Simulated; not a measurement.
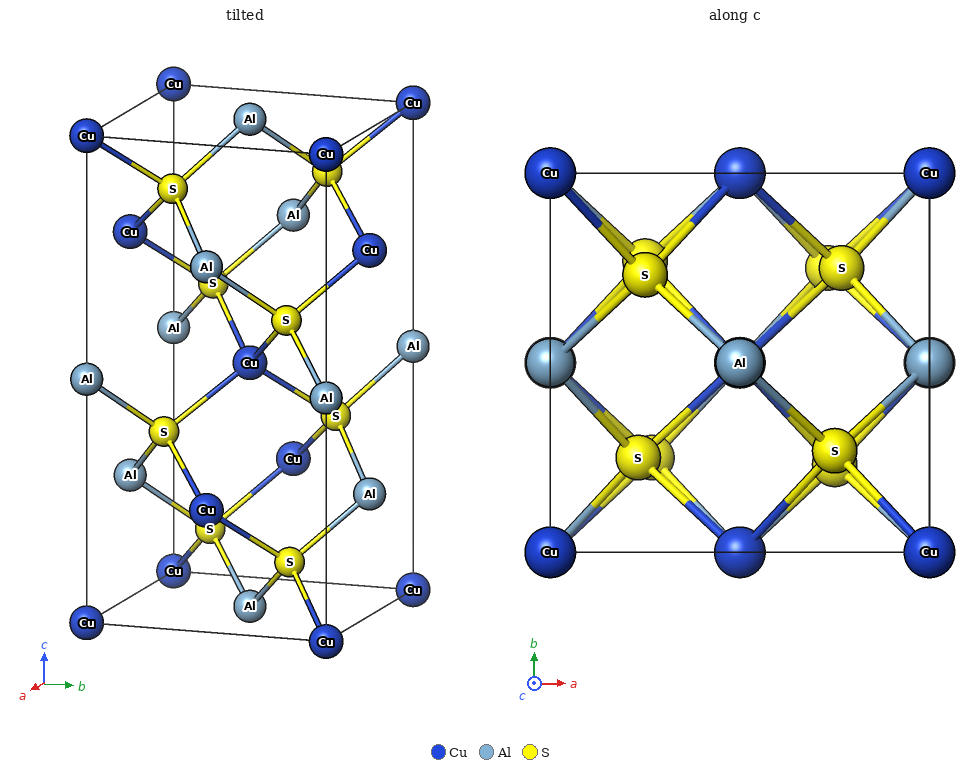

Structure drawing (ball-and-stick), viewed slightly off an axis and along the c axis. The parallelepiped is the conventional unit cell. Cell: a = 5.41 Å, b = 5.41 Å, c = 10.60 Å, α = 90.00°, β = 90.00°, γ = 90.00°.

Provenance: a structure as deposited in the Crystallography Open Database, scaled to 104.4 % of the listed volume; not relaxed. A calculation with the program used it as input.

Q: Summary of the structure:

A: Its composition is AlCuS2. The atoms follow space group I-42d (No. 122); the Bravais lattice is body-centred tetragonal. This arrangement goes by the name chalcopyrite. The cell has 16 atoms, namely 4 Al, 4 Cu, 8 S. The coordination shell of Cu holds four S in a tetrahedral arrangement at about 2.4 Å. Al is coordinated by four S in a tetrahedral arrangement at about 2.3 Å. S bonds to two Cu and two Al in a tetrahedral arrangement (about 2.4 Å to Cu, 2.3 Å to Al). The bonds build a three-dimensional framework.

Run with an electronic-structure code, DFT, PAW plane waves, r2SCAN+U and these settings: 500 eV cutoff, k-points about 0.23 Å⁻¹ apart, cold smearing of 0.16 eV, U_eff = 2.88 eV on Cu d, no spin polarisation.

Q: Is it conducting or gapped at this level?

A: A semiconductor at this level, with a gap of 2.66 eV on the k-mesh.

Q: What are the atomic charges by Bader's partition?

A: Al +2.34 e; Cu +0.51 e; S -1.42 e.

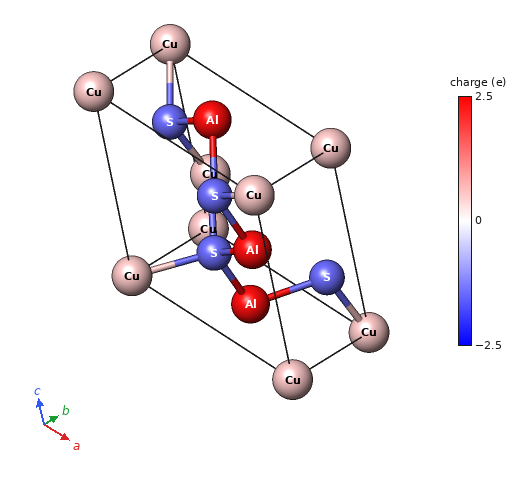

The atoms coloured by those charges. The run's cell of 8 atoms is drawn in a reduced setting, so axes and origin can differ from the first picture.

Q: Is this the optimised geometry for these settings?

A: No. The largest force is 0.31 eV/Å, on S. The pressure is -3.0 GPa, so the cell would contract.

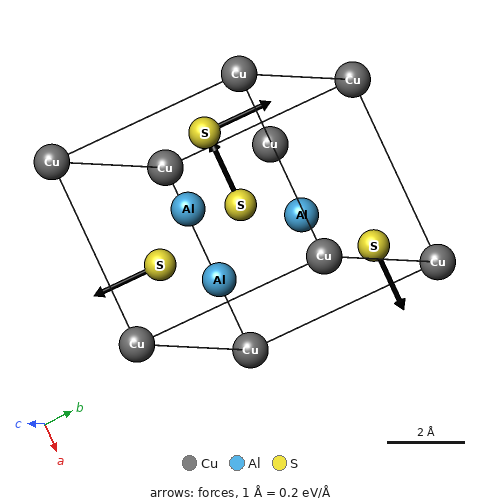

The forces as arrows. The run's cell of 8 atoms is drawn in a reduced setting, so axes and origin can differ from the first picture.

Timing: the run behind this (8 atoms in its input) took 3.3 min of wall time on one thread (processor not recorded). The program was a development build.
